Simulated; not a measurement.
# Run report: Ta, single-point calculation

System: Ta (2 atoms in the cell).
Method: DFT PBE, scalar-relativistic, plane waves, PAW, no spin polarisation.

The structure derives from an entry of the Crystallography Open Database. It belongs to a series of runs on one base structure; here: mode 4 (88.7 1/cm) frozen in, largest displacement +0.025 A. Figures and captions count atoms from 1; the log counts them from 0 in places.

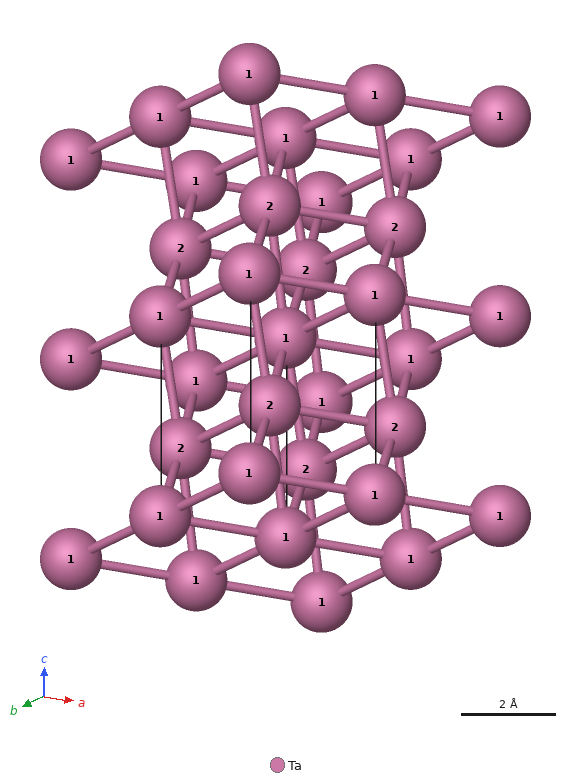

Figure 1. The input geometry (ball-and-stick view of the cell of the calculation, repeated 2 × 2 × 2, seen at an oblique angle; atoms are numbered from 1 in the order of the input). An atom can appear more than once, as a periodic image. Near neighbours in the periodic cell (some may lie outside the picture): Ta has 8 Ta at 2.87 Å.

## Input file
```yaml
crystal:
  lattice:
    - [-1.6593948201, 1.6593948201, 1.6593948201]
    - [1.6593948201, -1.6593948201, 1.6593948201]
    - [3.3187896402, 3.3187896402, 0.0]
  atoms:
    - { symbol: Ta, position: [-0.0053265411, 0.0053265411, 0.0] }
    - { symbol: Ta, position: [0.5053265411, 0.4946734589, 0.5] }
basis:
  ecutwfc: 420
kpoints:
  mp_grid: { grid: [22, 22, 14] }
hamiltonian:
  xc: pbe
scf:
  occupations: { method: gaussian, width: 0.15 }
output:
  forces: true
  stress: true
  eigenvalues: true
  write_density: true
  write_potential: true
  elf: true
  volumetric_format: npy
```

Hardware: 2 threads of Intel Xeon @ 2.50GHz (Skylake/Cascade Lake), 189 GiB of memory available, shared host.

Launched with:
```bash
dft run input.yaml --threads 2 --pin off --max-ram 5120MiB --backend cpu --events-out ev --progress --plain --runs-dir out
```

## Log
```
Engine: dft, x86_64-unknown-linux-gnu
Pseudopotentials: kind: paw
Pseudopotential: Ta, paw, valence charge 13, recommended cutoff 420 eV (normal), Ta.paw
Functional definition: PBE
  parameter kappa = 0.804
  parameter beta = 0.06672455060314922
  exchange = pbe_x(kappa = kappa, mu = beta*pi^2/3)
  correlation = pbe_c(beta = beta)
Crystal: 2 atoms, lattice volume = 36.554 Å³
Basis set: ecut = 420 eV, 729 PW (Γ), exchange–correlation on 40×40×64 points (8 copies of the dense FFT grid, shifted against one another)
Bands: 17, of which v1, the nominal top of the filled ones, is band 13 counted from 1 (12 counted from 0)
Symmetry: 8 space group operations
Space group: Cmcm (ITA 63), of the structure as read, at distance tolerance 3.3e-5 Å
k-points: 1064 of 6776
Non-local potential: Ta, projectors of the file, l = 0: 3, l = 1: 2, l = 2: 2, l = 3: 1
PAW form: soft (Blöchl's): semilocal exchange-correlation on the pseudo side does not see the compensation charge
PAW one-centre angular grid: Ta, 590 points (default); XC on 64 Gauss nodes
Initial density: superposition of atomic densities (neutral atoms: chi_scale 0, normalization atom), corrected by the library's trained network
Initial wavefunctions: pseudopotential atomic-orbital guess
Functional: x = pbe(κ = 0.804, μ = 0.2195149727645171), c = pbe(β = 0.06672455060314922)
SCF iter   1: F=—  HF=-19864.512327 eV  |F-HF|=—  |Δ(HF+E_count)|=         —  Δρ=2.10e-3  dr2=4.58e-4  ethr=1.77e-3  ⟨swp⟩=5.0  Hψ=78784  notcnv=0
preconditioner: auto → none  [metal: Δε(μ)=0.001 eV  Ē_g=4.928 eV  σ=0.150 eV  W_gap=0.00  n_scr=6 (ndim 8)  ℏωp=19.4 eV  f_vac=0.000  D(μ)=2.69/eV (n_scr^D=30)  sad-step TF]
SCF iter   2: F=—  HF=-19864.512777 eV  |F-HF|=—  |Δ(HF+E_count)|=   4.50e-4  Δρ=1.19e-3  dr2=1.90e-4  ethr=1.76e-6  ⟨swp⟩=2.6  Hψ=41282  notcnv=0
SCF iter   3: F=—  HF=-19864.512952 eV  |F-HF|=—  |Δ(HF+E_count)|=   1.74e-4  Δρ=3.83e-4  dr2=3.48e-5  ethr=7.31e-7  ⟨swp⟩=2.9  Hψ=32177  notcnv=0
SCF iter   4: F=—  HF=-19864.512945 eV  |F-HF|=—  |Δ(HF+E_count)|=   6.34e-6  Δρ=1.61e-4  dr2=4.27e-6  ethr=1.34e-7  ⟨swp⟩=3.0  Hψ=32243  notcnv=0
SCF iter   5: F=—  HF=-19864.512944 eV  |F-HF|=—  |Δ(HF+E_count)|=   1.43e-6  Δρ=3.68e-5  dr2=1.55e-7  ethr=1.64e-8  ⟨swp⟩=2.1  Hψ=29756  notcnv=0
SCF iter   6: F=-19864.512944 eV  HF=-19864.512944 eV  |F-HF|=1.62e-9  |Δ(HF+E_count)|=   1.09e-8  Δρ=2.92e-6  dr2=2.09e-9  ethr=3.85e-10  ⟨swp⟩=8.7  Hψ=112938  notcnv=0
SCF 1 converged in 6 iterations: F = -19864.512944 eV  dr2 = 2.09e-9
  greatest PAW one-centre occupation: 0.999 electrons in one spin orbital (limit 2), on the Ta atom at site 1 (counted from 0), in its partial waves of l = 0
SCF converged after 6 iterations
Free energy (F): -19864.512944 eV
Harris-Foulkes:  -19864.512944 eV  (|F-HF|=1.62e-9)
Internal energy: -19864.482668 eV  (E = F + TS)
E sigma→0 (E₀):  -19864.497806 eV
Entropy (-TS):   -0.030276 eV (-15.138 meV/atom)
Fermi energy:    18.335446 eV
--- Per-component energies (eV) ---
  E_band       = -214.947892
  E_kinetic    = 731.268206
  E_local      = -1111.645625  (includes V_loc(G=0)·N_el)
  E_nonlocal   = 29.454727
  E_hartree    = 384.828093
  E_xc         = -436.702110
  E_vxc        = -407.807216  (∫ρ·V_xc dr)
  E_paw        = -16793.195186  (= ΣΔE_a)
  E_vpaw       = -225.875338  (= ΣTr[D̂ρ^β])
  E_aug_tail   = 0.000266  (compensation charges beyond the density's cutoff)
  E_ewald      = -2668.491041
  E_smearing   = -0.030276  (= −TS)
  E_closure    = 0.000000  (closes the sum)
  Σ components = -19864.512944   (vs F -19864.512944, Δ=0.00e0)
--- Forces (eV/Å), atoms counted from 1 ---
  atom   1  Ta    -0.09227172     0.09227172     0.00000000
  atom   2  Ta     0.09227172    -0.09227172     0.00000000
  max |Σ_I F_I| component: 1.39e-17 eV/Å
--- Stress (GPa, compression-positive) ---
        0.202071      -0.039140       0.000000
       -0.039140       0.202071       0.000000
        0.000000       0.000000       0.246485
  P = ⅓ Tr σ = 0.2169 GPa (2.169 kbar)
--- Band table (eV; the first three rows and the last of 1064) ---
  k-point 0: bands = ["-48.7803", "-48.6716", "-15.8708", "-15.1107", "-14.7553", "-14.7487", "-14.7481", "-14.7477", "10.4895", "14.0236", "16.8344", "19.0628", "19.0724", "19.0726", "19.8539", "22.1590", "22.2808"]
  k-point 1: bands = ["-48.7790", "-48.6729", "-15.8577", "-15.1063", "-14.7633", "-14.7552", "-14.7534", "-14.7478", "10.5456", "14.0206", "16.8563", "19.0257", "19.0628", "19.1276", "19.7063", "22.1748", "22.2207"]
  k-point 2: bands = ["-48.7750", "-48.6770", "-15.8191", "-15.0934", "-14.8081", "-14.7673", "-14.7549", "-14.7481", "10.7118", "14.0033", "16.9213", "18.9182", "19.0275", "19.2923", "19.3391", "22.0532", "22.1776"]
  k-point 1063: bands = ["-48.6312", "-48.6312", "-15.7053", "-15.7053", "-15.3260", "-15.3260", "-15.1542", "-15.1542", "15.4385", "15.4385", "16.4762", "16.4762", "19.4432", "19.4432", "20.0453", "20.0453", "25.5057"]
```

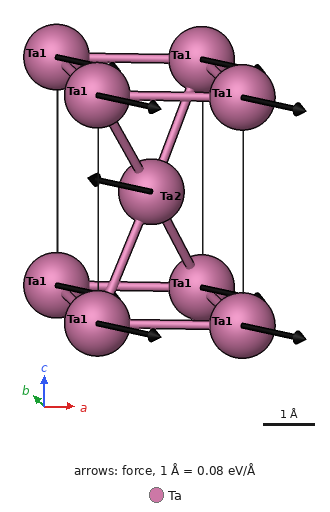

Figure 2. Forces on the atoms as black arrows (ball-and-stick view of the cell of the calculation, seen slightly off an axis; atoms are numbered from 1 in the order of the input). The largest act on Ta1, Ta2 (0.13 eV/Å). The geometry is not a stationary point of this energy.

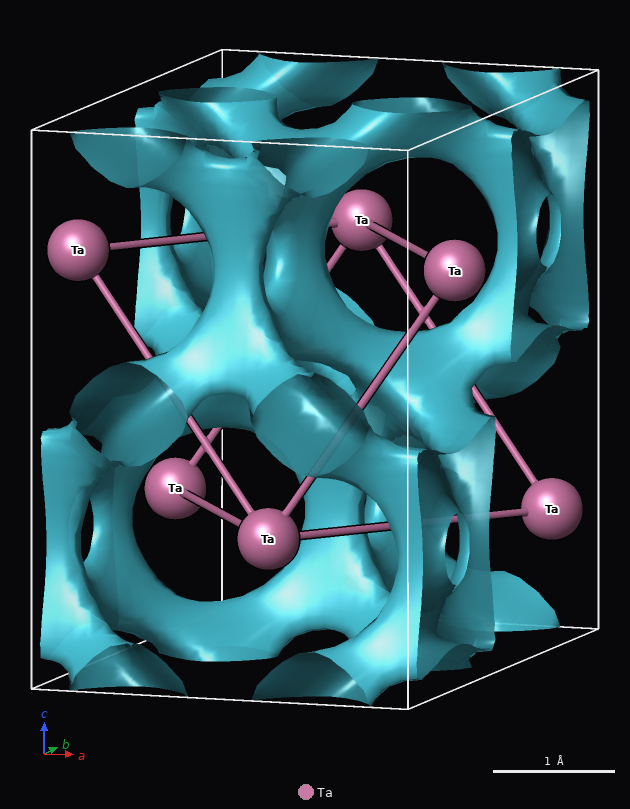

Figure 3. Isosurface of the ELF at 0.45 (cyan), seen slightly off an axis. Core shells and regions of very low density are left out. Sticks mark near contacts. The outline is the cell set on symmetry axes. Along the contacts the grid gives the following. Ta–Ta (2.87 Å): the ELF is about 0.30 at the midpoint (no shared electron pair). The plotted fields are those of the smooth pseudo-waves, so they aren't physical inside the PAW spheres.

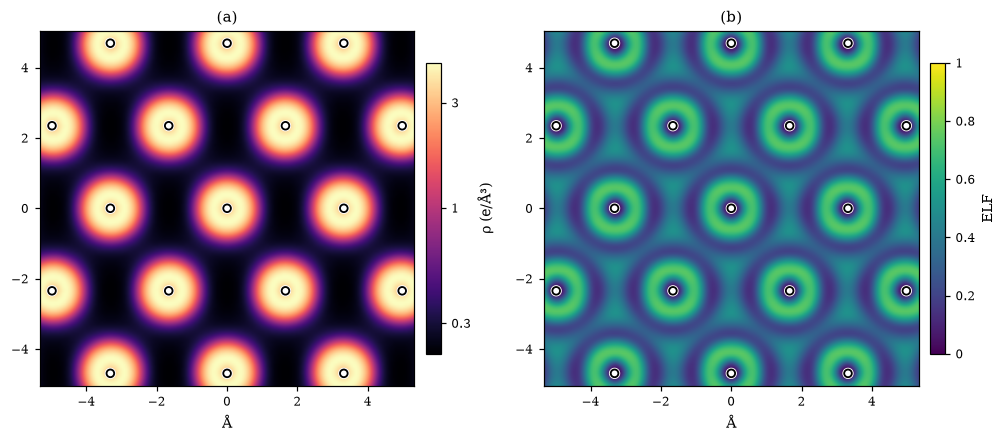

Figure 4. (a) valence electron density; (b) ELF on the (010) plane of the conventional cell. Circles mark the nuclei in the plane (Ta). Atoms in the plane: Ta. Ta–Ta (2.87 Å): the density is about 0.3 e/Å³ at the midpoint; the ELF is about 0.30 at the midpoint (no shared electron pair). Away from the nuclei the density in this plane falls to 0.22 e/Å³ at its lowest. The strong features right at Ta lie inside the PAW spheres (semicore, d or f shells) and say nothing about bonding.

## Summary

```csv
quantity,value
outcome,converged
space group (tolerance 0.01 Å),Cmcm (63)
electrons treated,26
free energy,−19864.5129 eV
Fermi energy,18.335 eV
gap on the k-point mesh,none (metallic)
pressure,0.22 GPa
largest force (length of the vector),0.130 eV/Å
wall time,52 s (CPU time 98 s)
peak memory,0.77 GiB
```

Spin–orbit coupling is left out, which matters for Ta.
